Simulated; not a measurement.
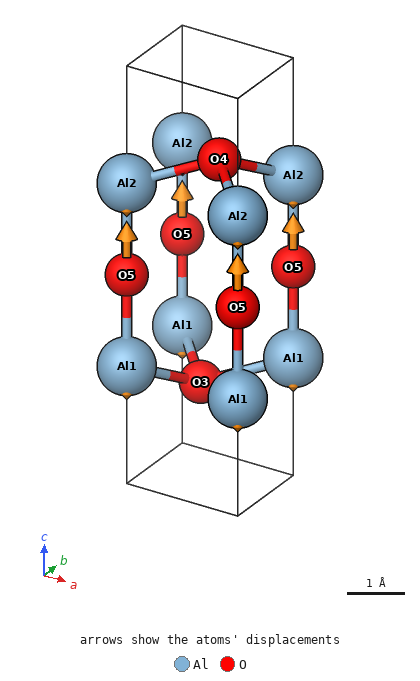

Lattice vibrations of solid Al₂O₃, space group P-3m1 (No. 164), at the zone centre. The optical levels lie at 60 (×2), 122 (×2), 388, 516, 628 (×4), 776, 1165 cm⁻¹. One mode is drawn. Displacements are drawn as orange arrows; their common scale and sign are arbitrary. The picture is a ball-and-stick view of the cell of the calculation, seen slightly off an axis.

Level of theory: DFT r2SCAN, scalar-relativistic, plane waves, PAW. (plane-wave cutoff 500 eV; k-point mesh 12 × 12 × 4; occupations gaussian; smearing width 0.05 eV; no spin polarisation)

Frequencies are those without the non-analytic (LO–TO) term.

Which of these frequencies is the drawn mode's?

The level at 1165 cm⁻¹. This is the A₂u mode, the highest optical level, infrared-active by symmetry. The O (2d) atoms hardly move; the O (1b) sublattice moves against the Al sublattice, along c; of the bonds it mainly stretches Al–O, some lengthening while others shorten; the kinetic energy is shared as O 79 %, Al 21 %.

Limits of the set-up: without a dispersion correction the spacing of layers or molecules that only dispersion holds together is unreliable.

The r2SCAN phonon run behind this took 93 s on 2 threads of Arm Neoverse V2, with a peak memory of 0.95 GiB. Launch command: `dft run input.yaml --threads 2 --pin off --max-ram 5120MiB --backend cpu --events-out ev --progress --plain --runs-dir out`. The host was shared with other jobs. The program was a development build.
